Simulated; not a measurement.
# Ta: a changed input and its effect

System: Ta (P2₁/m, 4 atoms in the cell).
Method of the first run: DFT PBE, scalar-relativistic, plane waves, PAW, PAW set soft_1, no spin polarisation.

The structure derives from an entry of the Crystallography Open Database. Text and figures count atoms from 1; the logs count them from 0 in places.

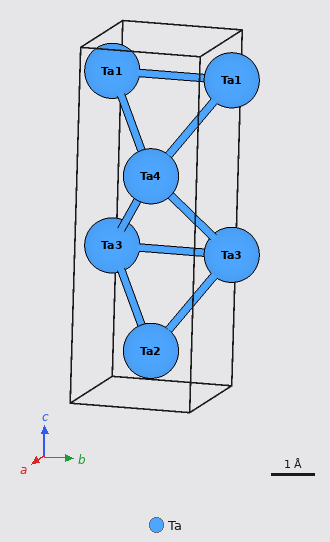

Fig. 1: The structure (ball-and-stick view of the cell of the calculation, set on other vectors, seen slightly off an axis; atoms are numbered from 1 in the order of the input). An atom can appear more than once, as a periodic image.

Input file, the first run:
```yaml
crystal:
  lattice:
    - [-2.1115483479, -2.1115483479, 0.0]
    - [2.1115483479, -2.1115483479, 0.0]
    - [0.527887087, -0.527887087, 8.4461933917]
  atoms:
    - { symbol: Ta, position: [0.0, -0.21875, 0.875] }
    - { symbol: Ta, position: [0.5, 0.46875, 0.125] }
    - { symbol: Ta, position: [0.0, -0.09375, 0.375] }
    - { symbol: Ta, position: [0.5, 0.34375, 0.625] }
basis:
  ecutwfc: 420
kpoints:
  mp_grid: { grid: [15, 15, 5] }
hamiltonian:
  xc: pbe
  pseudopotentials: { kind: paw, paw: { folder: soft_1 } }
scf:
  occupations: { method: gaussian, width: 0.15 }
output:
  forces: true
  stress: true
  eigenvalues: true
  write_density: true
  write_potential: true
  elf: true
  volumetric_format: npy
```

Launched with:
```bash
dft run input.yaml --threads 2 --pin off --max-ram 4096MiB --backend cpu --events-out ev --progress --plain --runs-dir out
```

Hardware: 2 threads of Arm Neoverse N1, 98 GiB of memory available, shared host.

Output, shortened to warnings, some set-up lines, iterations and results (the first run):
```
Basis set: ecut = 420 eV, 1429 PW (Γ), exchange–correlation on 40×40×120 points (8 copies of the dense FFT grid, shifted against one another)
Symmetry: 4 space group operations
k-points: 304 of 1125
Initial density: superposition of atomic densities (chi_scale 0.1, normalization cell)
[...]
SCF iter   1: F=—  HF=-39732.070309 eV  |F-HF|=—  |Δ(HF+E_count)|=         —  Δρ=4.62e-2  dr2=1.86e0  ethr=3.10e-3  ⟨swp⟩=4.1  Hψ=31885  notcnv=0
SCF iter   2: F=—  HF=-39731.715885 eV  |F-HF|=—  |Δ(HF+E_count)|=   3.54e-1  Δρ=2.77e-2  dr2=5.45e-1  ethr=3.10e-3  ⟨swp⟩=2.0  Hψ=13514  notcnv=0  defer=119
SCF iter   3: F=—  HF=-39731.557098 eV  |F-HF|=—  |Δ(HF+E_count)|=   1.59e-1  Δρ=5.48e-3  dr2=3.20e-2  ethr=1.05e-3  ⟨swp⟩=3.0  Hψ=18519  notcnv=0  defer=119
SCF iter   4: F=—  HF=-39731.554203 eV  |F-HF|=—  |Δ(HF+E_count)|=   2.90e-3  Δρ=1.01e-3  dr2=1.46e-3  ethr=6.16e-5  ⟨swp⟩=2.1  Hψ=11712  notcnv=0  defer=119
SCF iter   5: F=—  HF=-39731.554152 eV  |F-HF|=—  |Δ(HF+E_count)|=   5.10e-5  Δρ=1.70e-4  dr2=2.11e-5  ethr=2.80e-6  ⟨swp⟩=1.1  Hψ=9844  notcnv=0  defer=119
SCF iter   6: F=—  HF=-39731.554196 eV  |F-HF|=—  |Δ(HF+E_count)|=   4.49e-5  Δρ=3.37e-5  dr2=5.06e-6  ethr=4.06e-8  ⟨swp⟩=2.0  Hψ=12768  notcnv=0  defer=120
SCF iter   7: F=-39731.554196 eV  HF=-39731.554196 eV  |F-HF|=9.95e-9  |Δ(HF+E_count)|=   3.44e-7  Δρ=5.12e-6  dr2=2.34e-8  ethr=1.92e-10  ⟨swp⟩=9.2  Hψ=65334  notcnv=0
SCF 1 converged in 7 iterations: F = -39731.554196 eV  dr2 = 2.34e-8
SCF converged after 7 iterations
Free energy (F): -39731.554196 eV
Harris-Foulkes:  -39731.554196 eV  (|F-HF|=9.95e-9)
Internal energy: -39731.497618 eV  (E = F + TS)
E sigma→0 (E₀):  -39731.525907 eV
Entropy (-TS):   -0.056578 eV (-14.145 meV/atom)
Fermi energy:    17.956365 eV
--- Per-component energies (eV) ---
  E_band       = -468.802054
  E_kinetic    = 1570.162516
  E_local      = -2322.157328  (includes V_loc(G=0)·N_el)
  E_nonlocal   = -43.862018
  E_hartree    = 835.674403
  E_xc         = -1283.291461
  E_vxc        = -932.230383  (∫ρ·V_xc dr)
  E_paw        = -33218.397373  (= ΣΔE_a)
  E_vpaw       = -412.064311  (= ΣTr[D̂ρ^β])
  E_aug_tail   = 0.000368  (compensation charges beyond the density's cutoff)
  E_ewald      = -5269.626724
  E_smearing   = -0.056578  (= −TS)
  E_closure    = 0.000000  (closes the sum)
  Σ components = -39731.554196   (vs F -39731.554196, Δ=0.00e0)
--- Forces (eV/Å), atoms counted from 1 ---
  atom   1  Ta     0.90630361    -0.90630361    -0.75560193
  atom   2  Ta    -0.90630361     0.90630361     0.75560193
  atom   3  Ta     0.09827196    -0.09827196     0.19455642
  atom   4  Ta    -0.09827196     0.09827196    -0.19455642
  max |Σ_I F_I| component: 1.11e-16 eV/Å
--- Stress (GPa, compression-positive) ---
       -0.442049       1.055471      -3.370033
        1.055471      -0.442049       3.370033
       -3.370033       3.370033       6.733764
  P = ⅓ Tr σ = 1.9499 GPa (19.499 kbar)
```

For the second run the input was changed thus:
```diff
+  hubbard: { sites: [{ species: Ta, l: d, u_eff: 2.0 }], double_counting: fll }
-  write_density: true
-  write_potential: true
-  elf: true
-  volumetric_format: npy
```

How does the second run compare with the first run?

The total energies belong to different models, so their difference says nothing on which is more stable or more accurate. The pressure goes from 1.95 to 3.77 GPa. The largest force goes from 1.488 to 1.551 eV/Å. The number of SCF iterations is the same.

Output, shortened to warnings, some set-up lines, iterations and results (the second run):
```
Basis set: ecut = 420 eV, 1429 PW (Γ), exchange–correlation on 40×40×120 points (8 copies of the dense FFT grid, shifted against one another)
Symmetry: 4 space group operations
k-points: 304 of 1125
Initial density: superposition of atomic densities (chi_scale 0.1, normalization cell)
[...]
SCF iter   1: F=—  HF=-39722.031368 eV  |F-HF|=—  |Δ(HF+E_count)|=         —  Δρ=4.86e-2  dr2=2.05e0  ethr=3.10e-3  ⟨swp⟩=4.1  Hψ=32258  notcnv=0
SCF iter   2: F=—  HF=-39722.019889 eV  |F-HF|=—  |Δ(HF+E_count)|=   1.15e-2  Δρ=2.92e-2  dr2=6.09e-1  ethr=3.10e-3  ⟨swp⟩=2.0  Hψ=13570  notcnv=0  defer=123
SCF iter   3: F=—  HF=-39722.002649 eV  |F-HF|=—  |Δ(HF+E_count)|=   1.72e-2  Δρ=4.61e-3  dr2=1.13e-2  ethr=1.17e-3  ⟨swp⟩=3.0  Hψ=18895  notcnv=0  defer=122
SCF iter   4: F=—  HF=-39722.002749 eV  |F-HF|=—  |Δ(HF+E_count)|=   1.00e-4  Δρ=9.11e-4  dr2=4.64e-4  ethr=2.18e-5  ⟨swp⟩=1.8  Hψ=12395  notcnv=0  defer=95
SCF iter   5: F=—  HF=-39722.002820 eV  |F-HF|=—  |Δ(HF+E_count)|=   7.10e-5  Δρ=1.71e-4  dr2=9.65e-5  ethr=8.92e-7  ⟨swp⟩=2.1  Hψ=12313  notcnv=0  defer=95
SCF iter   6: F=—  HF=-39722.002816 eV  |F-HF|=—  |Δ(HF+E_count)|=   4.36e-6  Δρ=4.80e-5  dr2=5.01e-6  ethr=1.86e-7  ⟨swp⟩=1.8  Hψ=10205  notcnv=0  defer=95
SCF iter   7: F=-39722.002815 eV  HF=-39722.002815 eV  |F-HF|=3.48e-8  |Δ(HF+E_count)|=   3.35e-7  Δρ=1.01e-5  dr2=9.18e-8  ethr=1.92e-10  ⟨swp⟩=5.4  Hψ=39930  notcnv=0
SCF 1 converged in 7 iterations: F = -39722.002815 eV  dr2 = 9.18e-8
SCF converged after 7 iterations
Free energy (F): -39722.002815 eV
Harris-Foulkes:  -39722.002815 eV  (|F-HF|=3.48e-8)
Internal energy: -39721.946430 eV  (E = F + TS)
E sigma→0 (E₀):  -39721.974623 eV
Entropy (-TS):   -0.056385 eV (-14.096 meV/atom)
Fermi energy:    18.093206 eV
--- Per-component energies (eV) ---
  E_band       = -466.957944
  E_kinetic    = 1569.390289
  E_local      = -2320.472012  (includes V_loc(G=0)·N_el)
  E_nonlocal   = -43.815807
  E_hartree    = 834.709288
  E_xc         = -1283.240686
  E_vxc        = -932.138535  (∫ρ·V_xc dr)
  E_hubbard    = 9.523993  (on-site DFT+U / exact-exchange correction)
  E_vhub       = 2.781048  (the Hubbard potential's part of the band-sum identity)
  E_paw        = -33218.415138  (= ΣΔE_a)
  E_vpaw       = -412.117551  (= ΣTr[D̂ρ^β])
  E_aug_tail   = 0.000368  (compensation charges beyond the density's cutoff)
  E_ewald      = -5269.626724
  E_smearing   = -0.056385  (= −TS)
  E_closure    = 0.000000  (closes the sum)
  Σ components = -39722.002815   (vs F -39722.002815, Δ=0.00e0)
--- Forces (eV/Å), atoms counted from 1 ---
  atom   1  Ta     0.93986967    -0.93986967    -0.79861618
  atom   2  Ta    -0.93986967     0.93986967     0.79861618
  atom   3  Ta     0.11250697    -0.11250697     0.17493562
  atom   4  Ta    -0.11250697     0.11250697    -0.17493562
  max |Σ_I F_I| component: 0.00e0 eV/Å
--- Stress (GPa, compression-positive) ---
        1.320947       1.437688      -3.383121
        1.437688       1.320947       3.383121
       -3.383121       3.383121       8.670180
  P = ⅓ Tr σ = 3.7707 GPa (37.707 kbar)
Occupation matrices written to [file]
```

The two runs side by side:

| quantity | the first run | the second run |
| --- | --- | --- |
| outcome | converged | converged |
| free energy per atom (eV) | −9932.8885 | −9930.5007 |
| energy per atom, smearing taken to zero (eV) | −9932.8815 | −9930.4937 |
| gap on the mesh (eV) | 0.00 | 0.00 |
| pressure (GPa) | 1.95 | 3.77 |
| largest force (eV/Å) | 1.488 | 1.551 |
| SCF iterations | 7 | 7 |
| irreducible k-points | 304 | 304 |
| plane waves at Γ | 1429 | 1429 |
| wall time (shared host) | 39 s | 46 s |

For both runs: Spin–orbit coupling is left out, which matters for Ta.
